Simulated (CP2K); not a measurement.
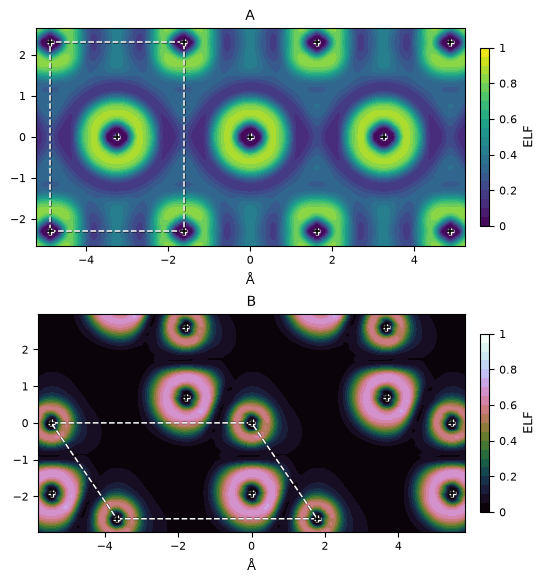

The electron localisation function of the up spins of 2 systems, each on a plane through atoms (crosses mark nuclei in the plane).

Method: CP2K 2026.2, Kohn-Sham DFT of a periodic cell, PBEsol, GTH-PBE with UZH-TZVP basis.

System 1: CoO, the (010) plane of the cell of the magnetic structure. Space group P1; a structure from a database of computed crystals, not necessarily the ambient phase; changed on purpose from its base cell (atoms moved at random by about 0.05 A); not relaxed (largest force 0.3 eV/Å); computed pressure about −5 GPa in this cell; spin-polarised.

```
CELL_PARAMETERS angstrom
3.08198 3.66817 2.61072
0.00000 1.85811 -2.61072
-3.16379 0.00000 0.00000
ATOMIC_POSITIONS crystal
Co 0.00224 0.00000 0.98728
Co 0.50224 0.50000 0.98728
O 0.26341 0.50302 0.25314
O 0.76341 0.00302 0.25314
```

System 2: ZrRu, the (11̄0) plane of the conventional cell. Space group Pm-3m.

```xyz
2
Lattice="3.2530 0.0000 0.0000 0.0000 3.2530 0.0000 0.0000 0.0000 3.2530" Properties=species:S:1:pos:R:3 pbc="T T T"
Ru    0.0000    0.0000    0.0000
Zr    1.6265    1.6265    1.6265
```

**Which map belongs to which system?**

Panel A is system 2, ZrRu: the plane holds Ru and Zr. Zr–Ru (2.82 Å): the ELF is about 0.25 at the midpoint: no shared electron pair shows on this line. Panel B is system 1, CoO: the plane holds Co and O. Co–O (1.91 Å): the ELF peaks at about 0.70 in the valence shell of O, 0.5 Å from its nucleus, and is about 0.05 at the midpoint.

Run times: of two timed runs behind this (PBEsol single point; inputs of 2 atoms), the shorter took 1.8 min of wall time and the longer 5.7 min, on one thread of Arm Neoverse V1 or Arm Neoverse V2. Launch command of the longer: `OMP_NUM_THREADS=1 cp2k.psmp -i coo_scf.inp -o coo_scf.out`. The hosts were shared with other jobs.
